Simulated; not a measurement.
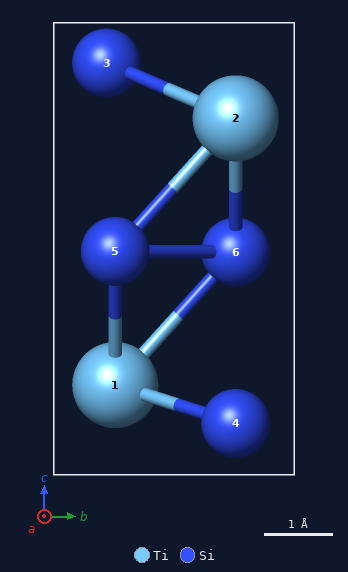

This is the input geometry for a relaxation of crystalline TiSi$_{2}$ (set up in P1). A ball-and-stick model of the cell of the calculation, reduced to other axes, seen along the a axis. Lengths and directions refer to the drawn axes.

Computed with an electronic-structure code, DFT PBEsol, scalar-relativistic, plane waves, PAW.

Input
```yaml
crystal:
  lattice:
    - [1.7585248039, -6.6741239124, 0.0]
    - [1.7585248039, 6.6741239124, 0.0]
    - [0.0, 0.0, 3.5556151851]
  atoms:
    - { symbol: Ti, position: [0.9054607337, 0.1041583197, 0.743942479] }
    - { symbol: Ti, position: [0.1104262165, 0.8991928369, 0.243942479] }
    - { symbol: Si, position: [0.5202689446, 0.4316357883, 0.7802876052] }
    - { symbol: Si, position: [0.4479571548, 0.5616618986, 0.243942479] }
    - { symbol: Si, position: [0.2576632783, 0.7519557751, 0.743942479] }
    - { symbol: Si, position: [0.7582236719, 0.2513953815, 0.243942479] }
basis:
  ecutwfc: 420
kpoints:
  mp_grid: { grid: [10, 10, 10] }
hamiltonian:
  xc: pbesol
scf:
  occupations: { method: gaussian, width: 0.15 }
output:
  forces: true
  stress: true
  eigenvalues: true
relax:
  adjacent_minimum: "off"
  f_tol: 0.01
  max_steps: 80
```

Run as
```bash
dft run input.yaml --threads 2 --pin off --max-ram 5120MiB --backend cpu --events-out ev --progress --plain --runs-dir out
```

### Where does the relaxation end?

The energy falls by 87.4 meV per atom in 3 accepted moves (4 points after the start). Largest force component: 2.9 eV/Å at the start, 0.0033 eV/Å at the end. 1 step only repeated the SCF at the same geometry. The largest move is that of Si3, 0.25 Å roughly along [0 1 −1]. By element the largest moves are Si 0.25 Å, Ti 0.05 Å. The cell stays as it was. Among the contacts that change: Si3–Si4 2.133 → 2.393 Å, Ti1–Si3 2.538 → 2.792 Å, Ti2–Si3 2.787 → 2.564 Å, Ti1–Si3 (another image) 2.675 → 2.792 Å. The space group (tolerance 0.01 Å) goes from P1 (No. 1) to Cmcm (No. 63). Cost: 4 min on 2 threads of Arm Neoverse V2, on a shared host, peak memory 1.1 GiB.

The end point in the same view:

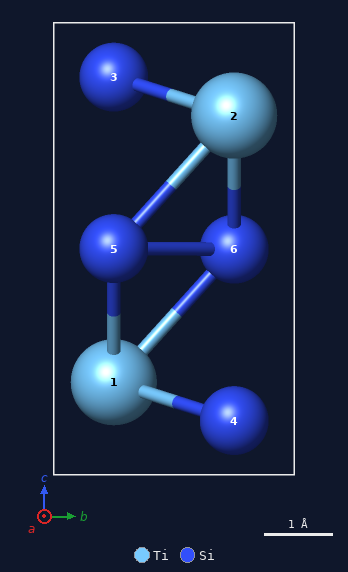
